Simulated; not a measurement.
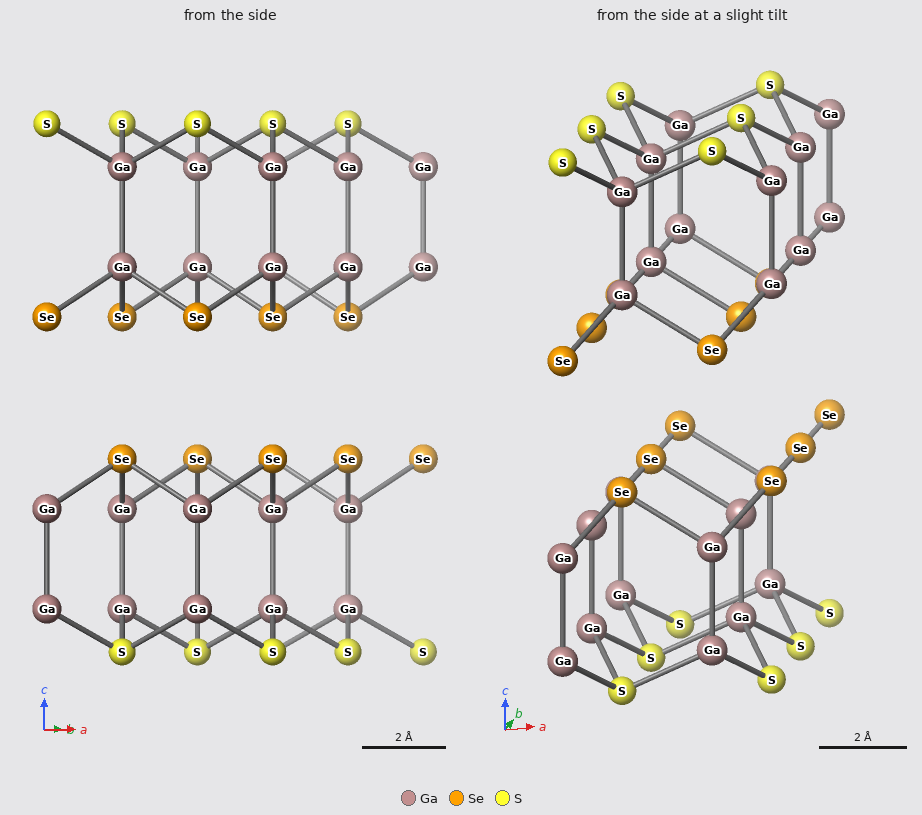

A ball-and-stick picture of a periodic slab, seen from the side and from the side at a slight tilt. The surface normal points up in side views; the vacuum is left out. 2×3 cells are drawn in the plane, with atoms at the edges repeated.

The cell holds 4 Ga, 2 Se, 2 S.

### With which atoms do the two faces end?

The top face ends in S, the bottom face in S. The two faces are alike.

### What height do the atoms span?

About 13 Å from the lowest to the highest atom.

### What is the stacking of atomic planes, top to bottom?

Eight planes: S / Ga / Ga / Se / Se / Ga / Ga / S.

The model was built from a structure listed in the Materials Project. The crystal was then opened or pressed together across a cut. A calculation with the program used it as input.

The PBEsol single point behind this (8 atoms in its input) took 8.5 s of wall time on 2 threads of Arm Neoverse V1, with a peak memory of 0.64 GiB. The host was shared, so the time is rough. The program was a development build.
